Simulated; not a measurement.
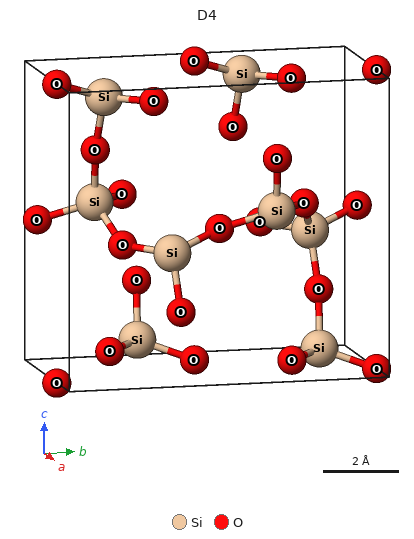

Crystalline SiO₂ (set up in P2_1), relaxed (cell and atoms) with several dispersion corrections. The picture shows the result with D4. The picture is a ball-and-stick view of the conventional cell (2 times the calculation's cell), seen slightly off an axis. Lengths and directions refer to the drawn axes.

Computed with an electronic-structure code: PBE, built-in PAW. (plane-wave cutoff 420 eV; k-point mesh 6 × 3 × 6; occupations fermi-dirac; smearing width 0.05 eV; no spin polarisation; cell and atoms relaxed; force threshold 0.01 eV/Å)

```
dispersion correction  volume (Å³/atom)  a (Å)  b (Å)  c (Å)
                   D4            14.645  4.883  8.839  8.144
                 none            15.729  5.047  8.898  8.406
           D3(BJ)-ATM            14.682  4.889  8.819  8.173
               D3(BJ)                 ?      ?      ?      ?
```

One row is withheld. What does the calculation give there?

With D3(BJ) the volume is the smallest of the series, below D4 (14.645). The calculation gives 14.612 Å³/atom (a = 4.878 Å, b = 8.813 Å, c = 8.158 Å). In order of volume: D3(BJ) < D4 < D3(BJ)-ATM < none; the spread is 7.6 %.

Each member starts from this one structure; whether another phase lies lower wasn't checked.

Timing: 4 timed runs behind this (inputs of 12 atoms) needed 3.9 to 4.4 min of wall time each, on 4 threads of Arm Neoverse V1. Of these: PBE cell relaxation, 3.9 min; PBE+D3(BJ) cell relaxation, 4.3 min; PBE+D4 cell relaxation, 4.3 min. Each time covers all that its run computed. The hosts were shared, and the program was a development build.
